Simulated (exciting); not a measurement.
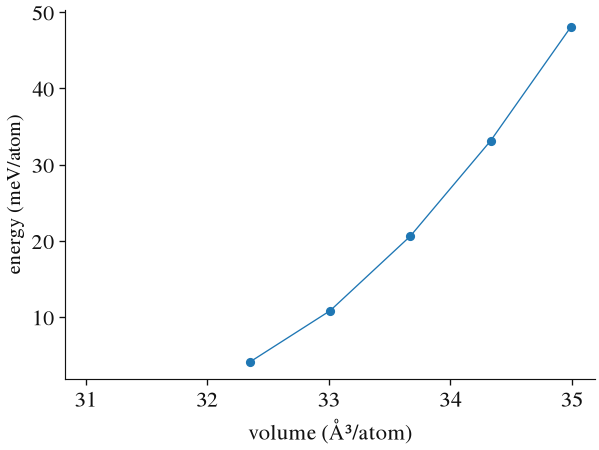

Plotted: energy against volume for Y, space group P6_3/mmc (No. 194).

Cell as given: a = 3.647 Å, b = 3.647 Å, c = 5.731 Å, α = 90.00°, β = 90.00°, γ = 120.00°; 2 atoms.

How it was computed, with exciting sodium: all-electron LAPW DFT, no spin polarisation; energies at scaled volumes of the given cell, shape and fractions fixed, counted from the fit's minimum, third-order Birch-Murnaghan fit. Level: PBEsol.

- k mesh: 8×8×5
- occupations: Fermi–Dirac
- smearing width: 0.05 eV
- potentials: all electron LAPW+lo, shipped species files
- program settings: rgkmax 9

The points at volume 31.03 Å³/atom and 31.69 Å³/atom are left out of the plot. What values does the calculation give there?

```tsv
volume (Å³/atom)	energy (meV/atom)
31.03	0.43
31.69	0.48
```

Note: the atomic fractions, and in a volume scan the shape, are frozen while scaling, which makes layered, chain and framework solids too stiff.

Time and hardware: 7 of the runs behind this (PBEsol equation of state; inputs of 2 atoms) took 66 s to 1.8 min of wall time each (median 80 s), on one thread of Intel Xeon 6975P-C (Granite Rapids). Launch command: `OMP_NUM_THREADS=1 exciting_smp`. The hosts were shared with other jobs, which can slow a run.
